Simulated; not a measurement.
The coordinates of a crystal:

```
K P
1.0
     6.10584    0.00000    0.00000
     0.00000    6.61193    0.00000
     0.00000    0.00000   11.42614
K P
8 8
Cartesian
  2.4262 2.5385 10.4758
  5.4791 0.7674 0.9504
  3.6797 5.8445 6.6634
  0.6267 4.0734 4.7627
  4.0595 4.2603 2.4633
  1.0066 5.6576 8.9628
  2.0463 0.9543 3.2497
  5.0992 2.3516 8.1764
  1.0125 4.5530 1.1525
  4.0655 5.3649 10.2737
  5.0933 1.2470 4.5606
  2.0404 2.0589 6.8656
  5.5342 3.8458 11.0881
  2.4813 6.0721 0.3380
  0.5716 0.5398 6.0511
  3.6245 2.7661 5.3751
```

Say what kind of structure these coordinates give.

The solid is KP. It belongs to space group P2_12_12_1 (No. 19) and has a primitive orthorhombic lattice. The cell holds 16 atoms (8 K, 8 P), Z = 8. P bonds to seven K and two P (3.19 to 3.81 Å to K, 2.26 to 2.29 Å to P). With all bonds counted the structure is a three-dimensional framework. Leaving out the bonds to K, what remains is P chains along [100].

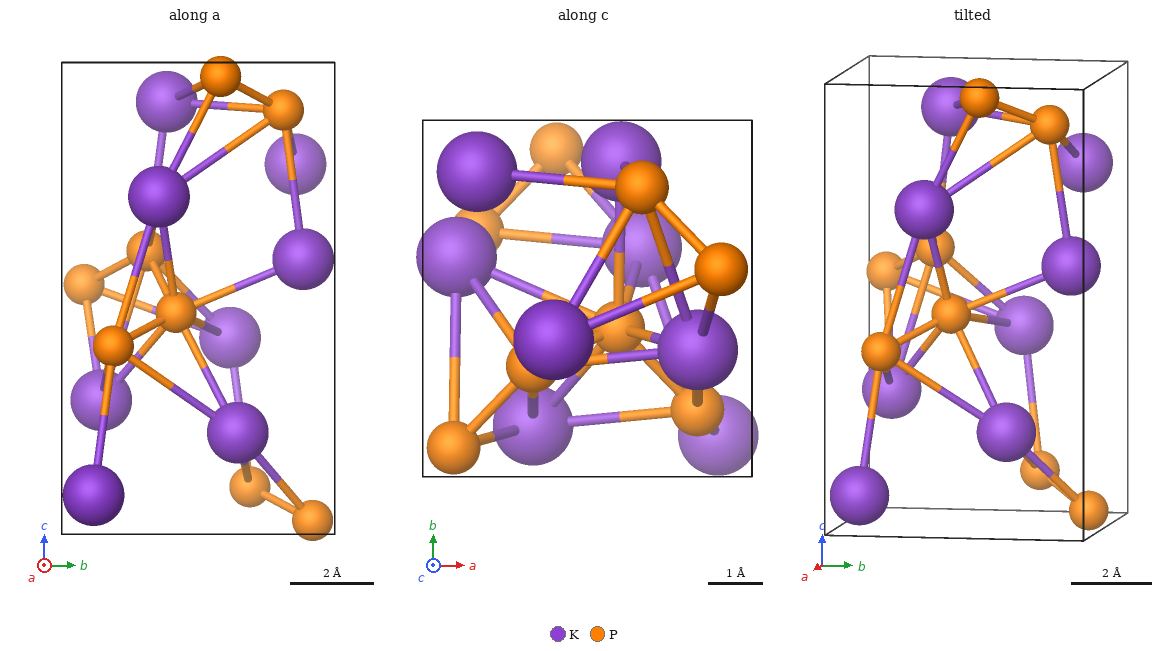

This ball-and-stick model is shown along the a axis, along the c axis and slightly off an axis. The parallelepiped is the conventional unit cell.

Its origin is a structure listed in the Materials Project. The structure drawn was relaxed with the program, DFT, PBE, plane waves, PAW.

Timing: the PBE relaxation behind this (16 atoms in its input) took 16 s (wall time) on one NVIDIA H100 GPU, with 2 threads of AMD EPYC 7R13 (Zen 3). The host was shared, so the time is rough. The program was a development build.
